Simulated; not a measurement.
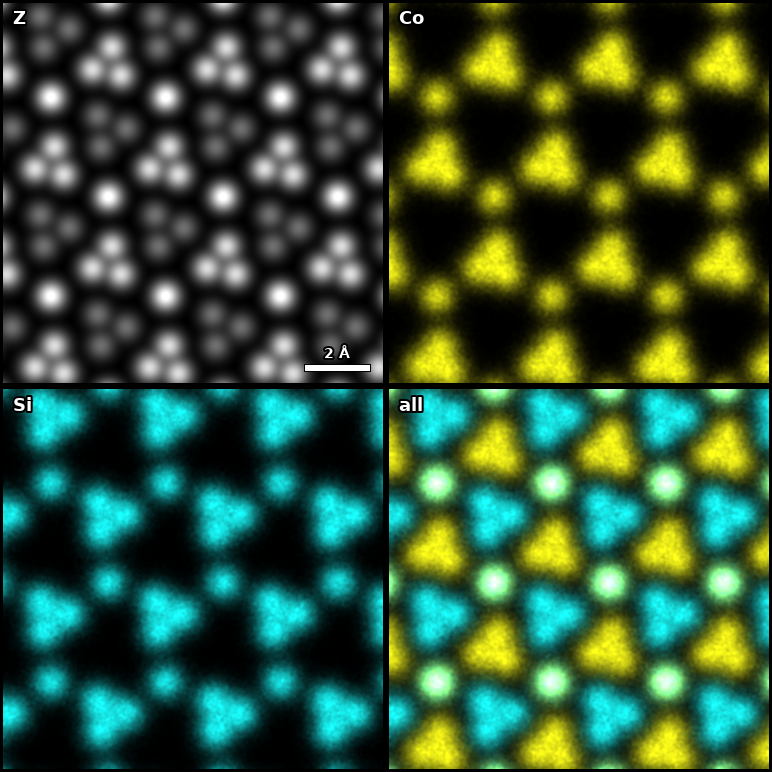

A crystal along [111]. Panel Z: Simulation: incoherent imaging, intensity Z^1.6 per atom, probe width 0.60 Å, thin sample. The display is stretched by a gamma of 0.65; percentages refer to the linear signal. The other panels are simulated element maps (the number of atoms of one element along the beam, blurred by 0.9 Å, with counting noise; each on its own scale, no channelling); the last overlays them.

Which columns does each element occupy?

Answer. The projected cell (3.62 × 3.62 Å, 120°) holds 7 columns: 3 of Co, 3 of Si and 1 of Co + Si. Columns shared by several elements: Co + Si. The brightest columns of the Z-contrast image hold Co + Si.

The crystal is CoSi (P2_13, No. 198). Atomic positions: the geometry given to an electronic-structure calculation, possibly off equilibrium.

Run time: the run behind this (8 atoms in its input) needed 8.7 s on 2 threads of Arm Neoverse V1, with a peak memory of 0.36 GiB. The host was shared with other jobs. The program was a development build.
